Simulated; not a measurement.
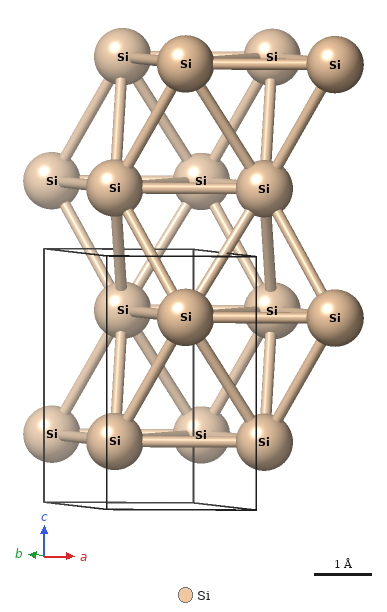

Reference structure: a symmetric starting cell of Si. The picture is a ball-and-stick view of the cell of the calculation, repeated 2 × 2 × 2 with one cell outlined, seen from a free direction.

Computed with DFT PBEsol, scalar-relativistic, plane waves, PAW. Set-up: plane-wave cutoff 420 eV; k-point mesh 18 × 18 × 10; occupations gaussian; smearing width 0.1 eV; no spin polarisation.

The variant: The cell is strained by −0.9 % along c and −3.9 % across it (volume −8.4 %), the atoms keeping their fractional coordinates. No relaxation follows. The starting cell wasn't computed here and needn't be at equilibrium, so the pressure needn't be due to the change alone.

Input
```yaml
crystal:
  lattice:
    - [2.5623663482, 0.0, 0.0]
    - [-1.2811831741, 2.2190743514, 0.0]
    - [0.0, 0.0, 4.466974602]
  atoms:
    - { symbol: Si, position: [0.33333333, 0.66666667, 0.25] }
    - { symbol: Si, position: [0.66666667, 0.33333333, 0.75] }
basis:
  ecutwfc: 420
kpoints:
  mp_grid: { grid: [18, 18, 10] }
hamiltonian:
  xc: pbesol
scf:
  occupations: { method: gaussian, width: 0.1 }
output:
  forces: true
  stress: true
  eigenvalues: true
```

Command:
```bash
dft run input.yaml --threads 1 --pin off --max-ram 1331MiB --backend cpu --events-out ev --progress --plain --runs-dir out
```

### What does the calculation give for the changed structure?

The pressure is 11.2 GPa (not all of it need come from the change, since the unchanged cell can be under pressure at this level too). The principal stresses (compression positive) are 7.4 GPa along c and 13.1 GPa across it. All forces vanish by symmetry. Near-neighbour distances before and after: Si–Si 2.666 → 2.562 Å, Si–Si 2.729 → 2.679 Å. The space group stays P6_3/mmc (No. 194).

The changed structure in the same view:

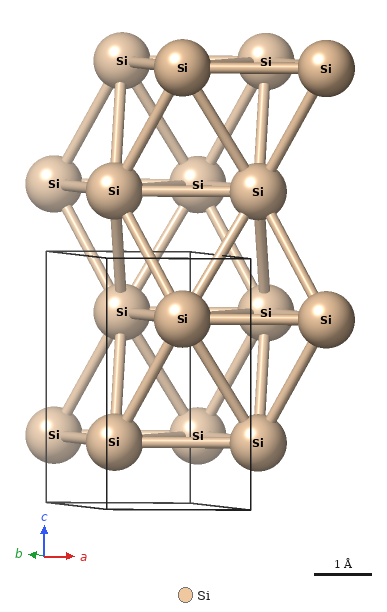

Cost: the PBEsol single point behind this (2 atoms in its input) took 5.8 s of wall time on one thread (processor not recorded). The program was a development build.
